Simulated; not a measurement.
# A series of single points on Au

System: Au (Fmmm, 1 atom in the cell).
Method: DFT PBEsol, scalar-relativistic, plane waves, PAW, no spin polarisation.

The 7 runs differ only in the geometry, by a strain of the cell at fixed fractional positions. Against run 4, the strain is εxx = −0.93 η and εyy = η. The structure derives from an entry of the Crystallography Open Database.

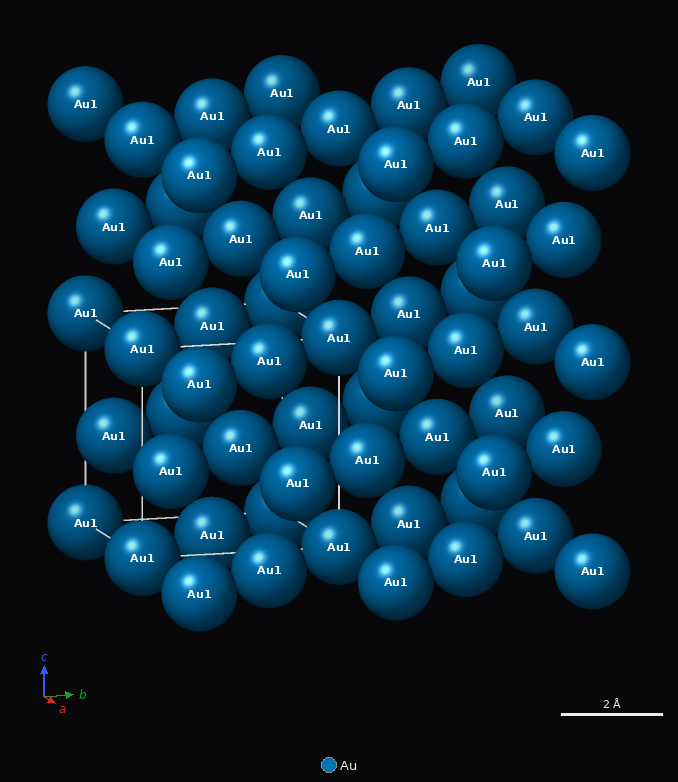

Figure 1. The structure of run 4 (spheres-only view of the cell 4 times as large as that of the calculation, set on its symmetry axes, repeated 2 × 2 × 2, seen slightly off an axis; atoms are numbered from 1 in the order of the input). An atom can appear more than once, as a periodic image.

## Input of run 4
```yaml
crystal:
  lattice:
    - [0.0, 1.96879375, 2.0455]
    - [2.12220625, 0.0, 2.0455]
    - [2.12220625, 1.96879375, 0.0]
  atoms:
    - { symbol: Au, position: [0.0, 0.0, 0.0] }
basis:
  ecutwfc: 420
kpoints:
  mp_grid: { grid: [20, 20, 20] }
hamiltonian:
  xc: pbesol
scf:
  occupations: { method: gaussian, width: 0.15 }
output:
  forces: true
  stress: true
  eigenvalues: true
```

Command:
```bash
dft run input.yaml --threads 1 --pin off --max-ram 2560MiB --backend cpu --events-out ev --progress --plain --runs-dir out
```

Run 5 differs from it as follows:
```diff
-    - [0.0, 1.96879375, 2.0455]
-    - [2.12220625, 0.0, 2.0455]
-    - [2.12220625, 1.96879375, 0.0]
+    - [0.0, 2.00724915, 2.0455]
+    - [2.08375085, 0.0, 2.0455]
+    - [2.08375085, 2.00724915, 0.0]
```

## Results, with one run withheld

| run | strain parameter η (%) | free energy per atom, from the lowest run given (meV) | pressure (GPa) |
| --- | --- | --- | --- |
| 1 | −9.7351 | 57.54 | 4.68 |
| 2 | −7.7922 | 37.73 | 3.03 |
| 3 | −1.9429 | 5.19 | −0.10 |
| 4 | 0.0000 | 0.00 | −0.60 |
| 5 | 1.9532 | ? | ? |
| 6 | 11.6883 | 12.37 | 0.67 |
| 7 | 19.4805 | 82.53 | 6.67 |

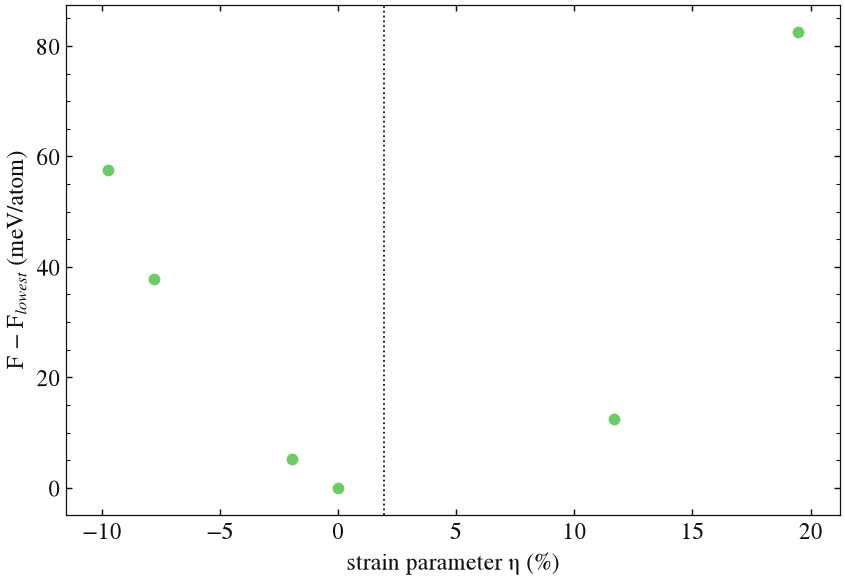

Figure 2. Free energy per atom of the runs given; the dotted line marks run 5.

Estimate the energy of run 5 from the others.

A cubic polynomial in the coordinate, fitted to the 6 runs given, misses them by at most 2.36 meV per atom. With x = η − 1.9498, it reads F = −5.7779 − 1.5977 x + 0.34022 x² + 0.0021509 x³ (meV per atom). At run 5 it gives −5.78 meV per atom, and the run itself gives −3.31. The fit has its minimum at η = 4.2478 %. The fit misses that run by 2.47 meV per atom.

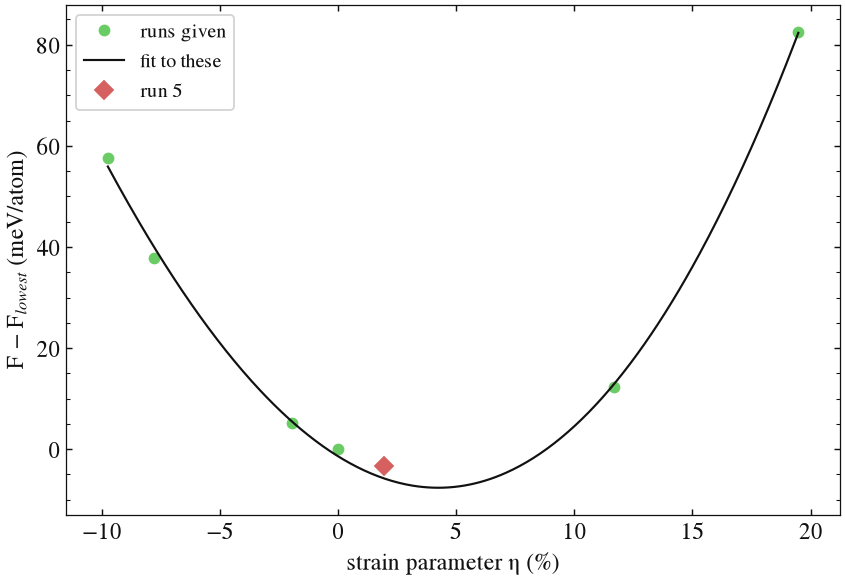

Figure 3. The fit and the withheld run.

## Output, shortened to warnings, some set-up lines, iterations and results (run 5)
```
Basis set: ecut = 420 eV, 331 PW (Γ), exchange–correlation on 40×40×40 points (8 copies of the dense FFT grid, shifted against one another)
Symmetry: 8 space group operations
k-points: 1166 of 8000
Initial density: superposition of atomic densities (neutral atoms: chi_scale 0, normalization atom), corrected by the library's trained network
[...]
SCF iter   1: F=—  HF=-13007.101782 eV  |F-HF|=—  |Δ(HF+E_count)|=         —  Δρ=6.25e-3  dr2=6.16e-3  ethr=1.77e-3  ⟨swp⟩=4.4  Hψ=79922  notcnv=0
SCF iter   2: F=—  HF=-13007.100350 eV  |F-HF|=—  |Δ(HF+E_count)|=   1.43e-3  Δρ=2.73e-3  dr2=1.09e-3  ethr=3.24e-5  ⟨swp⟩=1.0  Hψ=25668  notcnv=0
SCF iter   3: F=—  HF=-13007.100049 eV  |F-HF|=—  |Δ(HF+E_count)|=   3.01e-4  Δρ=4.07e-4  dr2=1.08e-5  ethr=5.73e-6  ⟨swp⟩=2.1  Hψ=21578  notcnv=0
SCF iter   4: F=—  HF=-13007.100053 eV  |F-HF|=—  |Δ(HF+E_count)|=   3.33e-6  Δρ=4.18e-5  dr2=1.23e-7  ethr=5.68e-8  ⟨swp⟩=2.6  Hψ=25509  notcnv=0
SCF iter   5: F=-13007.100053 eV  HF=-13007.100053 eV  |F-HF|=6.49e-10  |Δ(HF+E_count)|=   1.35e-7  Δρ=3.62e-6  dr2=1.40e-9  ethr=6.45e-10  ⟨swp⟩=2.7  Hψ=26879  notcnv=0
SCF iter   6: F=-13007.100053 eV  HF=-13007.100053 eV  |F-HF|=3.64e-11  |Δ(HF+E_count)|=  7.64e-11  Δρ=5.63e-7  dr2=4.02e-11  ethr=7.38e-12  ⟨swp⟩=2.8  Hψ=52592  notcnv=0
SCF 1 converged in 6 iterations: F = -13007.100053 eV  dr2 = 4.02e-11
SCF converged after 6 iterations
Free energy (F): -13007.100053 eV
Harris-Foulkes:  -13007.100053 eV  (|F-HF|=3.64e-11)
Internal energy: -13007.096809 eV  (E = F + TS)
E sigma→0 (E₀):  -13007.098431 eV
Entropy (-TS):   -0.003244 eV (-3.244 meV/atom)
Fermi energy:    20.329617 eV
--- Per-component energies (eV) ---
  E_band       = -212.135234
  E_kinetic    = 604.550118
  E_local      = -1712.104189  (includes V_loc(G=0)·N_el)
  E_nonlocal   = 77.646902
  E_hartree    = 727.958742
  E_xc         = -226.552630
  E_vxc        = -274.568811  (∫ρ·V_xc dr)
  E_paw        = -9565.712799  (= ΣΔE_a)
  E_vpaw       = -363.578476  (= ΣTr[D̂ρ^β])
  E_aug_tail   = 0.001416  (compensation charges beyond the density's cutoff)
  E_ewald      = -2913.193849
  E_core_change = 0.309479  (= ΣΔE_core)
  E_smearing   = -0.003244  (= −TS)
  E_closure    = 0.000000  (closes the sum)
  Σ components = -13007.100053   (vs F -13007.100053, Δ=0.00e0)
--- Forces (eV/Å), atoms counted from 1 ---
  atom   1  Au     0.00000000     0.00000000    -0.00000000
  max |Σ_I F_I| component: 4.93e-32 eV/Å
--- Stress (GPa, compression-positive) ---
       -1.455309       0.000000       0.000000
        0.000000      -0.340471       0.000000
        0.000000       0.000000      -0.813402
  P = ⅓ Tr σ = -0.8697 GPa (-8.697 kbar)
```

Notes: Spin–orbit coupling is left out, which matters for Au.

Timing: 7 timed runs behind this (PBEsol single point) took 36 to 52 s of wall time each (median 40 s), on one thread of Intel Xeon at 2.5 GHz (Skylake/Cascade Lake). The hosts were shared, and the program was a development build.
